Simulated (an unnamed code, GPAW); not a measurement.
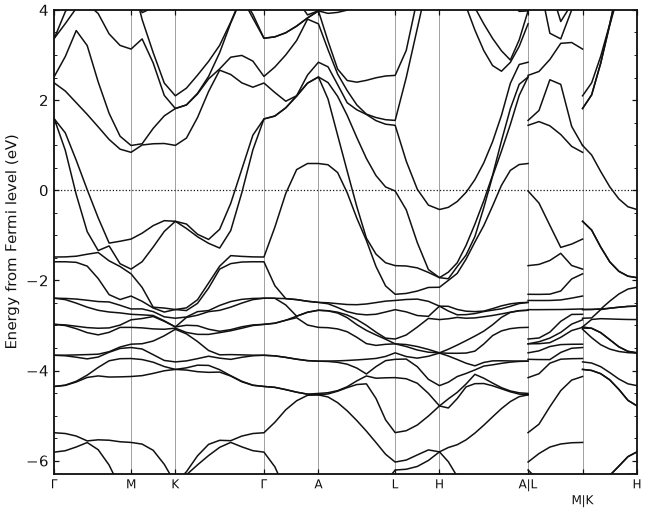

Band structure. Energies are counted from the Fermi level.

Which system does the plot belong to?
A. diamond-type C, space group Fd-3m, 2 atoms in the primitive cell (cubic a = 3.567 Å); PBEsol
B. MoGe₂, space group I4/mmm (No. 139), 3 atoms in the primitive cell, strain z fixed volume of −0.02 (a = 3.354 Å, c = 8.023 Å (tetragonal axes)); PBEsol
C. Pd₂In₃, space group P-3m1, 5 atoms in the cell (a = 4.561 Å, c = 5.564 Å (hexagonal axes)); PBEsol

C. A metal: 4 bands cross the Fermi level along this path. At M the nearest levels lie 1.08 eV below and 0.84 eV above the Fermi level. A hexagonal (primitive) lattice: the path Γ–M–K–Γ–A–L–H–A|L–M|K–H runs through the special points of its Brillouin zone.

Level of theory: PBEsol, PAW data sets generated in the run's folder for this functional, no spin polarisation, no spin-orbit coupling, 5×5×3 k mesh, 600 eV cutoff, Fermi-Dirac smearing of 0.05 eV; code GPAW 26.7.0.

The k mesh is coarse (spacing up to 0.38 Å⁻¹), so the values aren't converged. Spin-orbit coupling is left out, which matters for In. The cell comes from a database of computed structures, and whether it is the stable form of this composition wasn't checked. Bands are joined in order of energy, so crossings between the computed points show as kinks or gaps.

Wall-clock times: PBEsol band structure in the unnamed code (2 runs, 2 to 3 atoms), 6.4 to 39 s each on 1 to 2 threads. They ran on Arm Neoverse V1 or Arm Neoverse V2. The times give a sense of scale. The hosts were shared, so the times are rough. One program was a development build of the unnamed code.
